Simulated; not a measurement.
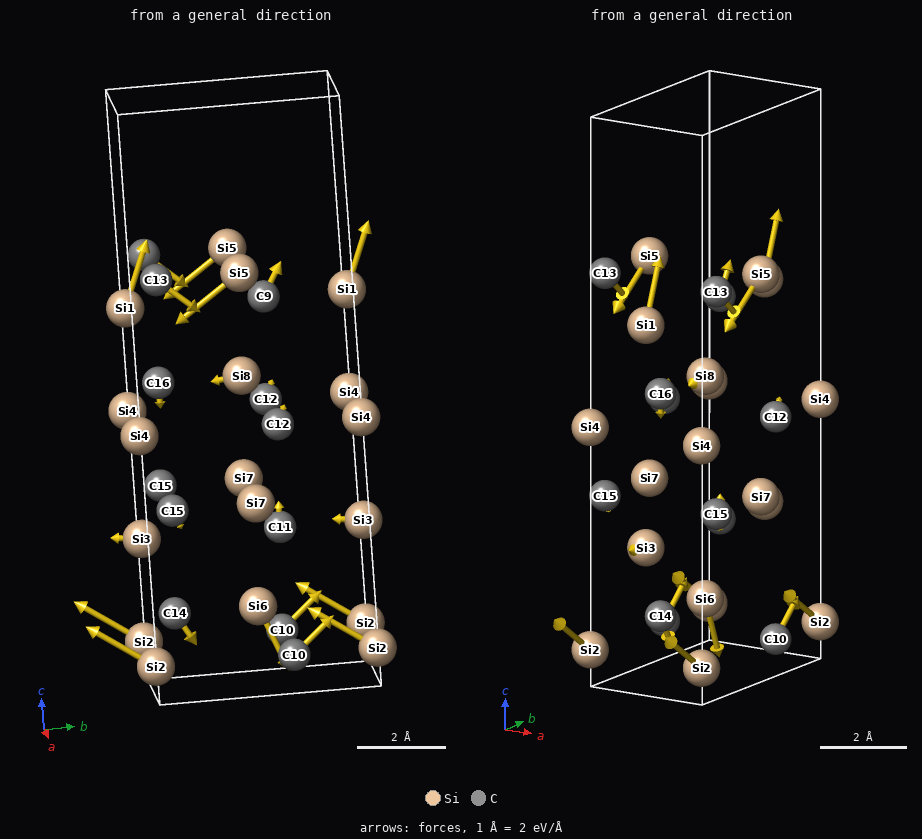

Shown here is a spheres-only view of the crystal, taken from two general directions. Lines trace the edges of the simulation cell. The arrows are the computed forces on the atoms.

System: SiC. The numbers come from an electronic-structure code, DFT PBE, scalar-relativistic, plane waves, PAW, using wavefunction cutoff 420 eV, the zone sampled with 9×5×3 points, Gaussian smearing of 0.05 eV, no spin polarisation.

### Is this an equilibrium geometry?

No. The atoms still feel forces of up to about 2.9 eV/Å, far above a usual threshold of 0.01 to 0.03 eV/Å.

Its origin is a structure as deposited in the Crystallography Open Database. The crystal was then opened or pressed together across a cut. It was run through an electronic-structure code as a DFT input.

Cost: the PBE single point behind this (16 atoms in its input) took 9.1 s of wall time on 2 threads of Intel Xeon 6975P-C (Granite Rapids), with a peak memory of 0.61 GiB. The host was shared, and the program was a development build.
